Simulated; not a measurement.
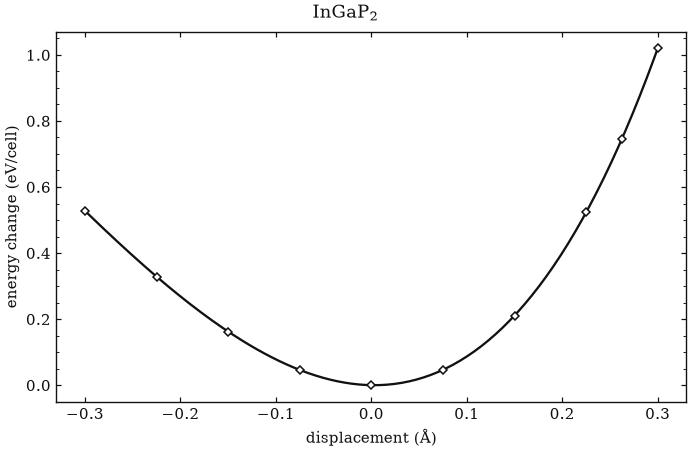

The figure shows the energy change against displacement for InGaP₂, space group R3m (No. 160).

Structure:
```yaml
crystal:
  lattice:
    - [2.02737, 1.17050, 6.63434]
    - [-2.02737, 1.17050, 6.63434]
    - [0.00000, -2.34101, 6.63434]
  atoms:
    - { symbol: In, position: [0.50025, 0.50025, 0.50025] }
    - { symbol: Ga, position: [0.00022, 0.00022, 0.00022] }
    - { symbol: P, position: [0.11958, 0.11958, 0.11958] }
    - { symbol: P, position: [0.62996, 0.62996, 0.62996] }
```

Computed with an electronic-structure code: all atoms of one element of a crystal moved along a line, all else fixed, by plane-wave density functional theory with PAW datasets, free energies less that of the undisturbed cell, pressure positive in compression; scalar-relativistic. Level: PBEsol, no spin polarisation.

wave cutoff 420 eV; k mesh 12×12×12; occupations Gaussian; smearing width 0.05 eV; k shift (0, 0, 0) (mesh steps); start as given; moved element P; direction (0, 0, −1) (Cartesian unit vector).

From this curve and the settings, what does the calculation give for the force along the direction (sum over moved atoms), pressure and gap on the k mesh at the same points?

The force along the direction (sum over moved atoms) falls from 2.8 eV/Å at displacement −0.3000 Å to −8.0 eV/Å at 0.3000 Å, and changes sign near 0.003 Å. The pressure goes from −0.969 GPa at displacement −0.3000 Å to 0.945 GPa at 0.3000 Å, not monotonically, with a low of −2.602 GPa at 0.0000 Å, and changes sign near 0.263 Å. The gap on the k mesh stays open and runs from 0.153 eV at displacement −0.3000 Å to 0.317 eV at 0.3000 Å, with its largest value, 0.480 eV, at 0.0000 Å.

```csv
displacement (Å),force along the direction (sum over moved atoms) (eV/Å),pressure (GPa),gap on the k mesh (eV)
-0.3000,2.8,-0.969,0.153
-0.2250,2.5,-1.562,0.242
-0.1500,1.9,-2.077,0.335
-0.0750,1.1,-2.449,0.466
0.0000,0.1,-2.602,0.480
0.0750,-1.3,-2.448,0.438
0.1500,-3.1,-1.887,0.396
0.2250,-5.3,-0.801,0.354
0.2625,-6.6,-0.020,0.335
0.3000,-8.0,0.945,0.317
```

Limits of the calculation: reference crystal is not relaxed.

Timing: 10 of the runs behind this (PBEsol single point; inputs of 4 atoms) took 10 to 45 s of wall time each (median 32 s), on 1 to 2 threads of Arm Neoverse V2 or Intel Xeon 6975P-C (Granite Rapids). Launch command of the longest: `dft run input.yaml --threads 1 --pin off --max-ram 2560MiB --backend cpu --events-out ev --progress --plain --runs-dir out`. The hosts were shared with other jobs. The program was a development build.
